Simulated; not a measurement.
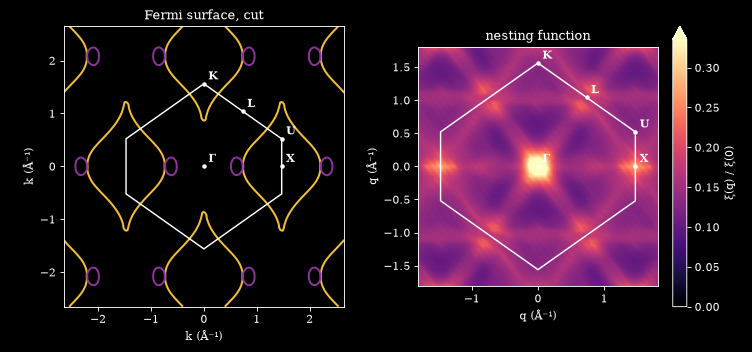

VH2 (Fm-3m): a cut of the Fermi surface and the nesting function ξ(q) = Σ δ(ε_k) δ(ε_k+q) over all sheets (each δ a Gaussian as wide as the level changes between mesh points, at least 0.03 eV; heights depend on it), both in the plane through Γ, X and L.

The calculation used DFT PBE, spin-orbit coupling, plane waves, PAW; levels and slopes on a dense k mesh at the converged density. Non-magnetic. With an inversion centre and no moment every band is doubly degenerate; a pair is shown and named once. Mesh 28×28×28, interpolated with the band slopes. The geometry was not relaxed (residual pressure −7 GPa).

Q: Where is the strongest nesting away from q = 0?

A: The highest maximum lies at X, at q = (0.00, −0.50, −0.50) in units of the primitive reciprocal vectors. It reaches 0.30 of the value at q = 0, against a mean of 0.13. A peak of ξ alone doesn't prove an instability there.

Necks and pockets thinner than about two mesh steps aren't resolved, so separate pockets may in truth be joined.

The run behind this (3 atoms in its input) took 18 s on one thread of AMD EPYC 9R45 (Zen 5). The command was `dft run input.yaml --threads 1 --pin off --max-ram 3072MiB --backend cpu --events-out ev --progress --plain --runs-dir out`. The host was shared, so the time is rough. The program was a development build.
